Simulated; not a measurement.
Here is a crystal structure:

```yaml
crystal:
  lattice:
    - [5.61539, 0.00000, 0.00000]
    - [-1.37752, 6.23478, 0.00000]
    - [0.00000, 0.00000, 25.04593]
  atoms:
    - { symbol: Al, position: [0.34765, 0.37897, 0.29945] }
    - { symbol: Ti, position: [0.83979, 0.34691, 0.30129] }
    - { symbol: Ti, position: [0.69445, 0.75446, 0.33537] }
    - { symbol: Al, position: [0.18659, 0.72239, 0.33721] }
    - { symbol: Al, position: [0.53424, 0.10136, 0.37293] }
    - { symbol: Al, position: [0.03424, 0.10136, 0.37293] }
    - { symbol: Al, position: [0.88190, 0.48033, 0.40865] }
    - { symbol: Ti, position: [0.37403, 0.44827, 0.41050] }
    - { symbol: Ti, position: [0.22870, 0.85582, 0.44458] }
    - { symbol: Al, position: [0.72083, 0.82375, 0.44642] }
    - { symbol: Al, position: [0.06849, 0.20272, 0.48214] }
    - { symbol: Al, position: [0.56849, 0.20272, 0.48214] }
    - { symbol: Al, position: [0.41614, 0.58169, 0.51786] }
    - { symbol: Ti, position: [0.90827, 0.54963, 0.51970] }
    - { symbol: Ti, position: [0.76294, 0.95718, 0.55378] }
    - { symbol: Al, position: [0.25507, 0.92512, 0.55562] }
    - { symbol: Al, position: [0.60273, 0.30409, 0.59135] }
    - { symbol: Al, position: [0.10273, 0.30409, 0.59135] }
    - { symbol: Al, position: [0.95038, 0.68306, 0.62707] }
    - { symbol: Ti, position: [0.44252, 0.65099, 0.62891] }
    - { symbol: Ti, position: [0.29718, 0.05854, 0.66299] }
    - { symbol: Al, position: [0.78932, 0.02648, 0.66483] }
    - { symbol: Al, position: [0.13697, 0.40545, 0.70055] }
    - { symbol: Al, position: [0.63697, 0.40545, 0.70055] }
```

### Describe what this structure looks like.

Its composition is TiAl2. The cell has 24 atoms, namely 8 Ti, 16 Al.

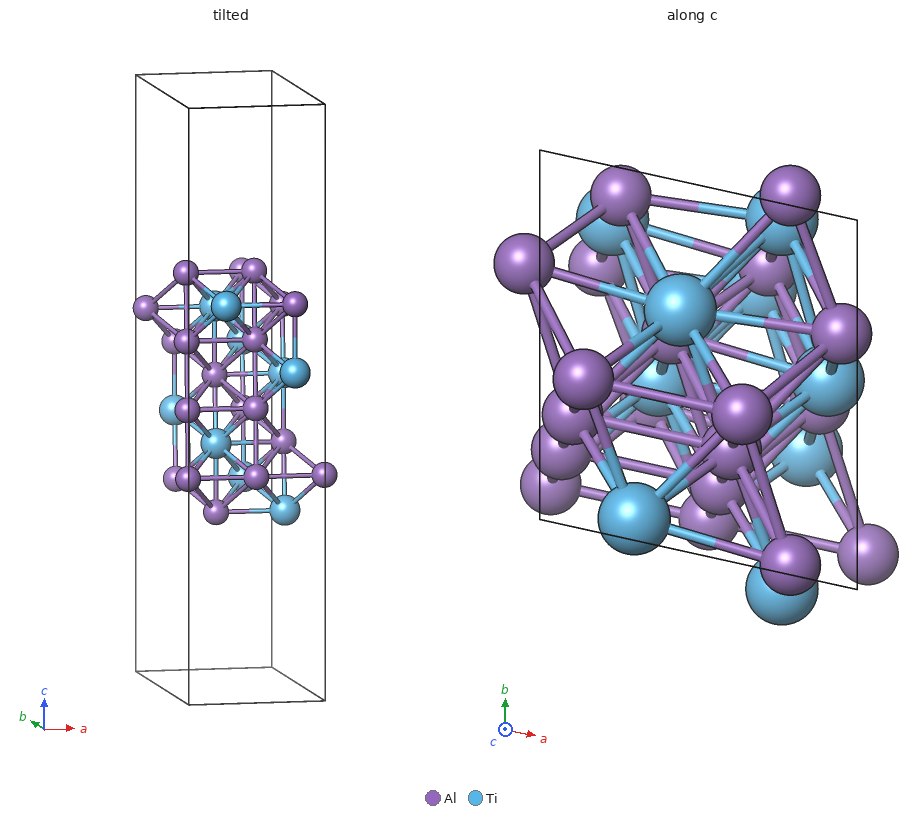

Ball-and-stick drawing of the structure, looking slightly off an axis and along the c axis. The simulation cell is drawn as a box.

The model was built from a structure based on an entry of the Crystallography Open Database, from which, or from its relaxed cell, a slab was cut. Earlier steps of the study, as a rule a relaxation of our own, may have changed the cell and positions, so they can lie some per cent off the listed ones. It was run through an electronic-structure code as a DFT input.

At this level of theory the run's own cell isn't at rest (forces up to 1.0 eV/Å), so its distances can differ from those at equilibrium, the more so the softer the solid.

Run time: the PBE single point behind this (24 atoms in its input) took 76 s of wall time on 2 threads of Intel Xeon 6975P-C (Granite Rapids), with a peak memory of 2.2 GiB. The command was `dft run input.yaml --threads 2 --pin off --max-ram 5120MiB --backend cpu --events-out ev --progress --plain --runs-dir out`. The host was shared, so the time is rough. The program was a development build.
